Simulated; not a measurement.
## MoWS4: single-point calculation

System: MoWS4 (P3m1, 12 atoms in the cell).
Method: DFT PBE+D3(BJ), scalar-relativistic, plane waves, PAW, spin-polarised.

The structure derives from a Materials Project entry. Figures and captions count atoms from 1; the log counts them from 0 in places.

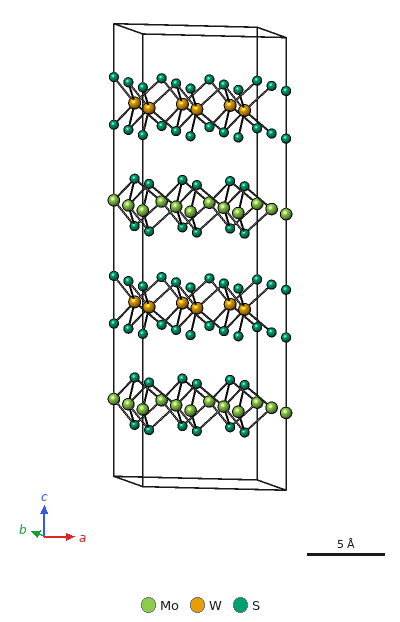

Fig. 1: The input geometry (ball-and-stick view of the 3 × 2 repeat of the cell, with the vacuum cut short, seen slightly off an axis). Near neighbours in the crystal (not all of them lie inside the picture): Mo has 6 S at 2.41 Å; W has 6 S at 2.41 Å; S has 3 W at 2.41 Å; S has 3 Mo at 2.41 Å.

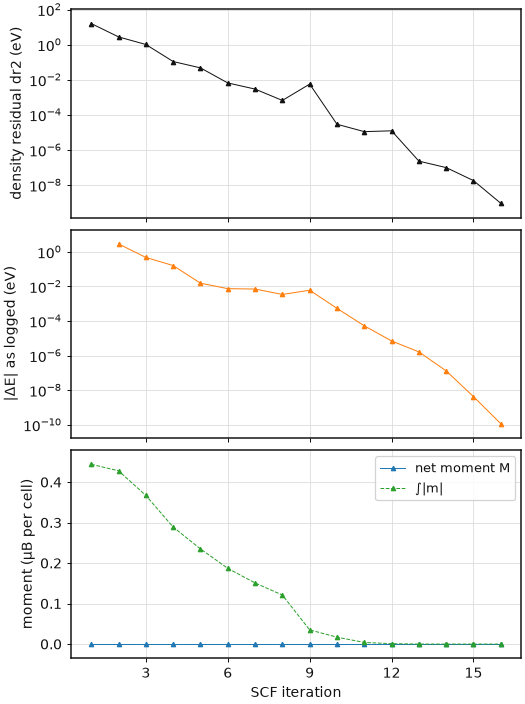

Fig. 2: Convergence of the self-consistent field: density residual dr2, size of the energy change and magnetic moment against the SCF iteration. The residual comes down, with one marked jump up, by a factor of about 9, at step 9. The net moment stays at 0.0 μB per cell, and ∫|m| falls to zero.

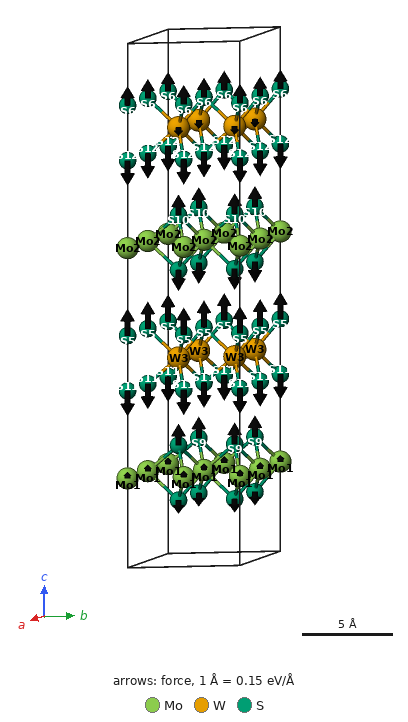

Fig. 3: Forces on the atoms as black arrows (ball-and-stick view of the 2 × 2 repeat of the cell, with the vacuum cut short, seen slightly off an axis; atoms are numbered from 1 in the order of the input); the smallest are left out. The largest act on S5 (0.23 eV/Å); S11, S12 (0.22 eV/Å); S8, S9 (0.18 eV/Å); S10 (0.18 eV/Å), among others. The geometry is not a stationary point of this energy.

The input and output of the run follow.

**Input file**
```yaml
crystal:
  lattice:
    - [3.1846914865, 0.0, 0.0]
    - [-1.5923457433, 2.7580237306, 0.0]
    - [0.0, 0.0, 34.62124677]
  atoms:
    - { symbol: Mo, position: [0.0, 0.0, 0.09408988], spin: 1.0 }
    - { symbol: Mo, position: [0.0, 0.0, 0.46963962], spin: 1.0 }
    - { symbol: W, position: [0.33333333, 0.66666667, 0.28172949] }
    - { symbol: W, position: [0.33333333, 0.66666667, 0.65747038] }
    - { symbol: S, position: [0.0, 0.0, 0.32674995] }
    - { symbol: S, position: [0.0, 0.0, 0.70248768] }
    - { symbol: S, position: [0.33333333, 0.66666667, 0.04929826] }
    - { symbol: S, position: [0.33333333, 0.66666667, 0.42483692] }
    - { symbol: S, position: [0.33333333, 0.66666667, 0.13890334] }
    - { symbol: S, position: [0.33333333, 0.66666667, 0.51444545] }
    - { symbol: S, position: [0.0, 0.0, 0.23668789] }
    - { symbol: S, position: [0.0, 0.0, 0.61240915] }
basis:
  ecutwfc: 420
kpoints:
  mp_grid: { grid: [6, 6, 1] }
hamiltonian:
  xc: pbe
  dispersion: d3bj
scf:
  occupations: { method: gaussian, width: 0.1 }
  lower_state_search: "off"
output:
  forces: true
  stress: true
  eigenvalues: true
  populations: true
magnetization:
  spin_polarized: true
```

Command:
```bash
dft run input.yaml --threads 2 --pin off --max-ram 5120MiB --backend cpu --events-out ev --progress --plain --runs-dir out
```

**Output**
```
Engine: dft, x86_64-unknown-linux-gnu
Pseudopotentials: kind: paw
Pseudopotential: Mo, paw, valence charge 14, recommended cutoff 420 eV (normal), Mo.paw
Pseudopotential: W, paw, valence charge 14, recommended cutoff 420 eV (normal), W.paw
Pseudopotential: S, paw, valence charge 6, recommended cutoff 420 eV (normal), S.paw
Functional definition: PBE
  parameter kappa = 0.804
  parameter beta = 0.06672455060314922
  exchange = pbe_x(kappa = kappa, mu = beta*pi^2/3)
  correlation = pbe_c(beta = beta)
Crystal: 12 atoms, lattice volume = 304.094 Å³
Basis set: ecut = 420 eV, 6007 PW (Γ), exchange–correlation on 48×48×480 points (8 copies of the dense FFT grid, shifted against one another)
Bands: 65, of which v1, the nominal top of the filled ones, is band 52 counted from 1 (51 counted from 0)
Symmetry: 6 space group operations
Space group: P3m1 (ITA 156), of the structure as read, at distance tolerance 6.7e-5 Å
Magnetic group: BNS 156.49 (UNI 1279), of the structure as read, at distance tolerance 6.7e-5 Å
k-points: 7 of 36 (time reversal used)
Non-local potential: Mo, projectors of the file, l = 0: 3, l = 1: 2, l = 2: 2, l = 3: 1
Non-local potential: W, projectors of the file, l = 0: 3, l = 1: 2, l = 2: 2, l = 3: 1
Non-local potential: S, projectors of the file, l = 0: 2, l = 1: 2, l = 2: 2
PAW form: soft (Blöchl's): semilocal exchange-correlation on the pseudo side does not see the compensation charge
PAW one-centre angular grid: Mo, 590 points (default); XC on 64 Gauss nodes
PAW one-centre angular grid: W, 590 points (default); XC on 64 Gauss nodes
PAW one-centre angular grid: S, 110 points (default); XC on 64 Gauss nodes
Starting moments: Σ|m| = 2 μB on 2 of 12 sites
Initial wavefunctions: pseudopotential atomic-orbital guess
Functional: x = pbe(κ = 0.804, μ = 0.2195149727645171), c = pbe(β = 0.06672455060314922)
SCF iter   1: F=—  HF=-37916.419555 eV  |F-HF|=—  |Δ(HF+E_count)|=         —  Δρ=4.22e-2 (↑4.22e-2 ↓2.38e-2)  dr2=1.59e1  dr2_m=7.45e-1  M=0.000 μB ∫|m|=0.444 μB  β_m=0.30  ethr=3.10e-3  ⟨swp⟩=7.3  Hψ=4127  notcnv=0
preconditioner: auto → Resta (q_TF=auto, 2.282 Å⁻¹)  ε∞=5.3  [insulator: Δε(μ)=0.710 eV  Ē_g=8.751 eV  σ=0.100 eV  W_gap=1.00  n_scr=30 (ndim 8)  ℏωp=18.1 eV  f_vac=0.257  D(μ)=0.00/eV (n_scr^D=0)  ε∞_Penn≈5.3  vacuum switching on, ρ_ref=5.6e-3 e/Å³]
spin=Collinear: Resta preconditioning applied to the charge; magnetization (m = ρ↑ − ρ↓) channel mixes plain (no charge-response kernel on spin).
SCF iter   2: F=—  HF=-37913.551348 eV  |F-HF|=—  |Δ(HF+E_count)|=    2.87e0  Δρ=2.12e-2 (↑2.12e-2 ↓1.52e-2)  dr2=2.76e0  dr2_m=3.67e-1  M=0.000 μB ∫|m|=0.428 μB  β_m=0.30  ethr=3.10e-3  ⟨swp⟩=3.1  Hψ=1830  notcnv=0  defer=77
SCF iter   3: F=—  HF=-37913.075831 eV  |F-HF|=—  |Δ(HF+E_count)|=   4.76e-1  Δρ=1.17e-2 (↑1.13e-2 ↓1.17e-2)  dr2=1.02e0  dr2_m=1.91e-1  M=0.000 μB ∫|m|=0.367 μB  β_m=0.30  ethr=2.65e-3  ⟨swp⟩=2.7  Hψ=1409  notcnv=0  defer=83
SCF iter   4: F=—  HF=-37912.914882 eV  |F-HF|=—  |Δ(HF+E_count)|=   1.61e-1  Δρ=7.46e-3 (↑7.46e-3 ↓5.57e-3)  dr2=1.09e-1  dr2_m=1.04e-1  M=0.000 μB ∫|m|=0.289 μB  β_m=0.30  ethr=9.84e-4  ⟨swp⟩=2.6  Hψ=1422  notcnv=0  defer=79
SCF iter   5: F=—  HF=-37912.930245 eV  |F-HF|=—  |Δ(HF+E_count)|=   1.54e-2  Δρ=5.58e-3 (↑3.74e-3 ↓5.58e-3)  dr2=4.75e-2  dr2_m=5.60e-2  M=0.000 μB ∫|m|=0.235 μB  β_m=0.30  ethr=1.05e-4  ⟨swp⟩=2.3  Hψ=1347  notcnv=0  defer=79
SCF iter   6: F=—  HF=-37912.937695 eV  |F-HF|=—  |Δ(HF+E_count)|=   7.45e-3  Δρ=3.67e-3 (↑3.67e-3 ↓3.13e-3)  dr2=6.59e-3  dr2_m=3.14e-2  M=0.000 μB ∫|m|=0.187 μB  β_m=0.30  ethr=4.56e-5  ⟨swp⟩=2.0  Hψ=1312  notcnv=0  defer=79
SCF iter   7: F=—  HF=-37912.944778 eV  |F-HF|=—  |Δ(HF+E_count)|=   7.08e-3  Δρ=2.70e-3 (↑2.35e-3 ↓2.70e-3)  dr2=2.95e-3  dr2_m=1.74e-2  M=0.000 μB ∫|m|=0.151 μB  β_m=0.30  ethr=6.33e-6  ⟨swp⟩=2.2  Hψ=1310  notcnv=0  defer=79
Mixer restart at iter 7: flushing history
spin-set hold released at iteration 7 (site moments contracting): the magnetisation degrees of freedom join the quasi-Newton model from the next iteration; the mixer history was flushed
SCF iter   8: F=—  HF=-37912.948216 eV  |F-HF|=—  |Δ(HF+E_count)|=   3.44e-3  Δρ=1.89e-3 (↑1.89e-3 ↓1.89e-3)  dr2=6.65e-4  dr2_m=9.83e-3  M=0.000 μB ∫|m|=0.121 μB  β_m=0.65  ethr=2.83e-6  ⟨swp⟩=1.5  Hψ=1004  notcnv=0  defer=79
SCF iter   9: F=—  HF=-37912.954254 eV  |F-HF|=—  |Δ(HF+E_count)|=   6.04e-3  Δρ=7.54e-4 (↑1.16e-4 ↓7.54e-4)  dr2=5.66e-3  dr2_m=3.08e-4  M=0.000 μB ∫|m|=0.035 μB  β_m=0.54  ethr=6.40e-7  ⟨swp⟩=2.6  Hψ=1709  notcnv=0  defer=79
SCF iter  10: F=—  HF=-37912.953712 eV  |F-HF|=—  |Δ(HF+E_count)|=   5.42e-4  Δρ=1.37e-4 (↑1.37e-4 ↓1.35e-4)  dr2=2.93e-5  dr2_m=4.87e-5  M=0.000 μB ∫|m|=0.017 μB  β_m=0.77  ethr=6.40e-7  ⟨swp⟩=2.3  Hψ=1481  notcnv=0  defer=79
SCF iter  11: F=—  HF=-37912.953659 eV  |F-HF|=—  |Δ(HF+E_count)|=   5.28e-5  Δρ=3.62e-5 (↑3.41e-5 ↓3.62e-5)  dr2=1.11e-5  dr2_m=2.36e-6  M=0.000 μB ∫|m|=0.004 μB  β_m=0.87  ethr=2.82e-8  ⟨swp⟩=2.9  Hψ=1865  notcnv=0  defer=79
SCF iter  12: F=—  HF=-37912.953666 eV  |F-HF|=—  |Δ(HF+E_count)|=   7.04e-6  Δρ=1.91e-5 (↑1.91e-5 ↓1.87e-5)  dr2=1.24e-5  dr2_m=4.31e-8  M=0.000 μB ∫|m|=0.001 μB  β_m=0.68  ethr=1.07e-8  ⟨swp⟩=2.6  Hψ=1668  notcnv=0  defer=79
SCF iter  13: F=—  HF=-37912.953664 eV  |F-HF|=—  |Δ(HF+E_count)|=   1.65e-6  Δρ=4.23e-6 (↑3.63e-6 ↓4.23e-6)  dr2=2.33e-7  dr2_m=2.36e-8  M=0.000 μB ∫|m|=0.000 μB  β_m=0.84  ethr=1.07e-8  ⟨swp⟩=2.0  Hψ=1207  notcnv=0  defer=79
iter 14 did not close the SCF: its close was put off for a magnetic moment that had not settled (scf_convergence_deferred on its scf_iter line)
SCF iter  14: F=-37912.953665 eV  HF=-37912.953665 eV  |F-HF|=7.87e-8  |Δ(HF+E_count)|=   1.31e-7  Δρ=2.00e-6 (↑2.00e-6 ↓1.80e-6)  dr2=9.97e-8  dr2_m=1.76e-9  M=0.000 μB ∫|m|=0.000 μB  β_m=0.76  ethr=9.62e-11  ⟨swp⟩=13.3  Hψ=4617  notcnv=0
iter 15 did not close the SCF: its close was put off for a magnetic moment that had not settled (scf_convergence_deferred on its scf_iter line)
SCF iter  15: F=-37912.953665 eV  HF=-37912.953665 eV  |F-HF|=1.27e-8  |Δ(HF+E_count)|=   4.26e-9  Δρ=1.00e-6 (↑1.00e-6 ↓8.69e-7)  dr2=1.81e-8  dr2_m=7.47e-10  M=0.000 μB ∫|m|=0.000 μB  β_m=0.74  ethr=9.59e-11  ⟨swp⟩=2.1  Hψ=2797  notcnv=0
SCF iter  16: F=-37912.953665 eV  HF=-37912.953665 eV  |F-HF|=4.22e-10  |Δ(HF+E_count)|=  1.16e-10  Δρ=2.50e-7 (↑2.50e-7 ↓2.32e-7)  dr2=9.22e-10  dr2_m=1.01e-10  M=0.000 μB ∫|m|=0.000 μB  ethr=1.74e-11  ⟨swp⟩=1.8  Hψ=2318  notcnv=0
WARN: the starting moments were not kept: the SCF closed with an absolute magnetisation of 2.6e-5 μB, where they sum to 2 μB in size (2 sites). That is at most 0.1 of that sum. Measured as dr2_m measures the in/out step, that magnetisation stands 3.5e-11 eV from none, at or under the dr2_threshold of 1.0e-7 eV: it is no larger than a step whose dr2_m would equal this threshold. The system may hold no moment; this SCF shows only that its start led to no more than that. To try another start: raise the starting moments (crystal.atoms[].spin, magnetization.per_species, magnetization.initial_magnetization, or on a non-collinear deck that types none of these the spinor_matrix: blocks that start its atoms; where the total moment is fixed, keep their sum and leave initial_magnetization as it is; typed ones take the place of any that the run laid by itself, positive ones on a crystal's lanthanoids without a Hubbard term where scf.initial_density.shell_occupations: [] is typed) or, if the notice of its spin-set hold's release reads "site moments contracting" or "site moments show no strong build", lengthen the hold (scf.mixing.spin_hold: { on: { confirm: 4 } }). Each may lead to a state that holds a moment. A second SCF, from the converged charge density, with the starting moments and any scf.initial_density.shell_occupations laid on it anew, would have followed, and was not run: the deck does not ask for one (magnetization.retry_lost_moments is false, the default). To let it run, set magnetization.retry_lost_moments: true and run the deck again, where that key's refused combinations let it; where memory then withholds it, that run's warning says so.
SCF 1 converged in 16 iterations: F = -37912.953665 eV  dr2 = 9.22e-10
  greatest PAW one-centre occupation: 1.000 electrons in one spin orbital (limit 2), on the W atom at site 3 (counted from 0), in its partial waves of l = 0
SCF converged after 16 iterations
Magnetization: 0.0000 μB (52.0000 up, 52.0000 down)
Absolute magnetization: 0.0000 μB (∫|ρ↑−ρ↓|, with the PAW one-centre terms)
Spin contamination: 0.0000 ħ² per cell (⟨S²⟩ above its minimum at these occupations)
Per-site moments (μB) at R_I (Å): [(-3.735275816316952e-6, 0.9921935479102852), (-3.6727981562379924e-6, 0.9922955724933099), (-1.0168970511347679e-7, 0.9943036916536021), (-1.549697183930718e-7, 0.994274510503622), (6.208747086460286e-8, 0.9943036916536021), (1.432677001541621e-7, 0.994274510503622), (2.5520891257099868e-6, 0.9921935479102852), (2.44134199202325e-6, 0.9922955724933099), (2.445068407419701e-6, 0.9923946646273539), (2.4512420143410435e-6, 0.9923243961878342), (6.939099537462617e-8, 0.9944989405042687), (7.855077079395968e-8, 0.9946802907414704)]
Free energy (F): -37912.953665 eV
Harris-Foulkes:  -37912.953665 eV  (|F-HF|=4.22e-10)
Internal energy: -37912.953665 eV  (E = F + TS)
E sigma→0 (E₀):  -37912.953665 eV
Fermi energy:    6.746806 eV
--- Per-component energies (eV) ---
  E_band       = -1194.418058
  E_kinetic    = 2643.443437
  E_local      = -52980.288241  (includes V_loc(G=0)·N_el)
  E_nonlocal   = 512.913999
  E_hartree    = 25422.812694
  E_xc         = -1680.769795
  E_vxc        = -1639.269743  (∫ρ·V_xc dr)
  E_paw        = -28329.295475  (= ΣΔE_a)
  E_vpaw       = -576.839165  (= ΣTr[D̂ρ^β])
  E_aug_tail   = -0.000035  (compensation charges beyond the density's cutoff)
  E_ewald      = 16502.725656
  E_disp       = -4.495905  (pairwise vdW)
  E_smearing   = -0.000000  (= −TS)
  E_closure    = -0.000000  (closes the sum)
  Σ components = -37912.953665   (vs F -37912.953665, Δ=0.00e0)
--- Forces (eV/Å), atoms counted from 1 ---
  atom   1  Mo     0.00000000    -0.00000000     0.05595174
  atom   2  Mo     0.00000000    -0.00000000     0.00061827
  atom   3  W      0.00000000    -0.00000000    -0.01093097
  atom   4  W      0.00000000    -0.00000000    -0.07267052
  atom   5  S      0.00000000    -0.00000000     0.22937733
  atom   6  S      0.00000000     0.00000000     0.16335665
  atom   7  S      0.00000000    -0.00000000    -0.11611401
  atom   8  S      0.00000000    -0.00000000    -0.17884058
  atom   9  S      0.00000000    -0.00000000     0.18325722
  atom  10  S      0.00000000    -0.00000000     0.17563634
  atom  11  S      0.00000000     0.00000000    -0.21515073
  atom  12  S      0.00000000     0.00000000    -0.21449060
  max |Σ_I F_I| component: 1.46e-7 eV/Å
--- Stress (GPa, compression-positive) ---
       -1.737956      -0.000000       0.000000
       -0.000000      -1.737956      -0.000000
        0.000000      -0.000000      -0.101964
  P = ⅓ Tr σ = -1.1926 GPa (-11.926 kbar)
--- Band table (eV; the first three rows and the last of 14) ---
  k-point 0 ↑: bands = ["-68.0929", "-68.0872", "-55.2177", "-55.2149", "-32.3760", "-32.3699", "-32.2239", "-32.2239", "-32.2179", "-32.2179", "-29.3583", "-29.3558", "-29.1529", "-29.1529", "-29.1503", "-29.1503", "-8.9474", "-8.9329", "-8.4748", "-8.4685", "-7.3087", "-7.2668", "-7.1200", "-7.0883", "-0.6155", "-0.5291", "0.0101", "0.1066", "2.9369", "2.9369", "2.9465", "2.9465", "2.9735", "2.9735", "2.9748", "2.9748", "3.2451", "3.5788", "4.0524", "4.0926", "4.0926", "4.0934", "4.0934", "4.1818", "4.1818", "4.1911", "4.1911", "4.4912", "5.4955", "5.7607", "6.0744", "6.2341", "8.4045", "8.4045", "8.4058", "8.4058", "8.6747", "8.6747", "8.6794", "8.6794", "8.7339", "8.7339", "8.7419", "8.7419", "8.9169"]
  k-point 1 ↑: bands = ["-68.0887", "-68.0831", "-55.2084", "-55.2056", "-32.3606", "-32.3546", "-32.3086", "-32.3026", "-32.2436", "-32.2377", "-29.3396", "-29.3371", "-29.2478", "-29.2452", "-29.1746", "-29.1719", "-8.5082", "-8.4936", "-8.0818", "-8.0751", "-7.1438", "-7.1082", "-6.9646", "-6.9395", "-0.1275", "-0.0361", "0.4124", "0.5189", "1.9614", "1.9719", "2.2290", "2.2350", "2.4494", "2.6225", "2.7956", "2.8986", "3.3572", "3.3675", "3.3807", "3.3831", "3.5452", "3.5478", "3.5876", "3.5960", "4.2842", "4.3920", "4.6184", "4.8308", "5.3218", "5.4283", "5.5817", "5.6178", "7.9339", "8.0048", "8.1665", "8.2264", "8.2845", "8.2903", "8.3991", "8.5077", "8.5861", "8.5968", "8.7106", "8.7317", "9.0047"]
  k-point 2 ↑: bands = ["-68.0804", "-68.0747", "-55.1897", "-55.1870", "-32.4744", "-32.4684", "-32.3297", "-32.3237", "-32.2828", "-32.2769", "-29.4333", "-29.4307", "-29.3019", "-29.2994", "-29.2175", "-29.2149", "-7.4802", "-7.4659", "-7.1726", "-7.1656", "-6.7682", "-6.7476", "-6.6117", "-6.6020", "0.0231", "0.0485", "0.3677", "0.3837", "1.2172", "1.2544", "1.2823", "1.3573", "1.5055", "1.5646", "1.7716", "1.8014", "2.7283", "2.7406", "2.7573", "2.7633", "3.8374", "3.9232", "4.0745", "4.1775", "4.1798", "4.1949", "4.2306", "4.2383", "4.6096", "4.6594", "4.7092", "4.7371", "7.8597", "7.8609", "7.9406", "8.0065", "8.4132", "8.4219", "8.4626", "8.5780", "9.0156", "9.1366", "9.5691", "9.6606", "9.7515"]
  k-point 6 ↓: bands = ["-68.0741", "-68.0685", "-55.1757", "-55.1730", "-32.4726", "-32.4666", "-32.4386", "-32.4326", "-32.3065", "-32.3004", "-29.4335", "-29.4309", "-29.3892", "-29.3866", "-29.2736", "-29.2711", "-6.5180", "-6.5065", "-6.3887", "-6.3772", "-6.3492", "-6.3474", "-6.2538", "-6.2514", "0.0583", "0.0724", "0.2171", "0.2232", "0.4727", "0.4881", "1.0334", "1.0459", "1.3387", "1.3568", "1.5680", "1.5765", "1.9119", "1.9527", "2.0249", "2.0671", "2.5911", "2.6494", "2.7420", "2.8015", "3.5087", "3.5196", "3.5421", "3.5468", "5.6080", "5.6129", "5.8382", "5.8485", "7.2717", "7.2736", "7.6281", "7.6361", "8.6129", "8.7147", "9.1783", "9.1979", "9.2415", "9.3611", "9.8747", "9.9047", "10.4770"]
--- Löwdin populations: 12 sites ---
  site symbol       q [e]    m [muB]
     0     Mo     13.6697    -0.0000
     1     Mo     13.6718    -0.0000
     2      W     13.5311    -0.0000
     3      W     13.5299    -0.0000
     4      S      6.1149     0.0000
     5      S      6.1147     0.0000
     6      S      6.0634     0.0000
     7      S      6.0650     0.0000
     8      S      6.0657     0.0000
     9      S      6.0649     0.0000
    10      S      6.1152     0.0000
    11      S      6.1160     0.0000
  spilling = 0.008439 (of n_electrons = 104.000000)
```

**File populations.tsv**
```
# site	symbol	l	j	q_up	q_dn
# orbitals = lowdin
# n_electrons = 104.000000
# spilling = 0.008439
0	Mo	0_4S	-	0.983463	0.983463
0	Mo	0_5S	-	0.258937	0.258937
0	Mo	1_4P	-	2.996907	2.996907
0	Mo	2_4D	-	2.595523	2.595528
1	Mo	0_4S	-	0.983450	0.983450
1	Mo	0_5S	-	0.259551	0.259551
1	Mo	1_4P	-	2.996897	2.996897
1	Mo	2_4D	-	2.595981	2.595986
2	W	0_5S	-	0.988658	0.988658
2	W	0_6S	-	0.301315	0.301315
2	W	1_5P	-	2.997895	2.997895
2	W	2_5D	-	2.477703	2.477703
3	W	0_5S	-	0.988670	0.988670
3	W	0_6S	-	0.301131	0.301131
3	W	1_5P	-	2.997910	2.997910
3	W	2_5D	-	2.477257	2.477257
4	S	0_3S	-	0.890375	0.890375
4	S	1_3P	-	2.167098	2.167097
5	S	0_3S	-	0.890158	0.890158
5	S	1_3P	-	2.167183	2.167183
6	S	0_3S	-	0.883862	0.883862
6	S	1_3P	-	2.147842	2.147839
7	S	0_3S	-	0.884305	0.884305
7	S	1_3P	-	2.148201	2.148198
8	S	0_3S	-	0.884380	0.884380
8	S	1_3P	-	2.148469	2.148467
9	S	0_3S	-	0.884329	0.884329
9	S	1_3P	-	2.148117	2.148115
10	S	0_3S	-	0.890482	0.890482
10	S	1_3P	-	2.167127	2.167127
11	S	0_3S	-	0.890553	0.890553
11	S	1_3P	-	2.167448	2.167448
```

**Key numbers**

| quantity | value |
| --- | --- |
| outcome | converged |
| space group (tolerance 0.01 Å) | P3m1 (156) |
| electrons treated | 104 |
| free energy | −37912.9537 eV |
| Fermi energy | 6.747 eV |
| gap on the k-point mesh | 1.04 eV |
| net moment of the cell | 0.00 μB |
| integrated absolute moment | 0.00 μB |
| pressure | −1.19 GPa |
| largest force (length of the vector) | 0.229 eV/Å |
| hardware | 2 threads of AMD EPYC (Zen 3), 16 GiB of memory available, shared host |
| wall time | 20 s (CPU time 38 s) |
| peak memory | 0.78 GiB |

The program warns: some starting moments were not kept. Spin–orbit coupling is left out, which matters for W.
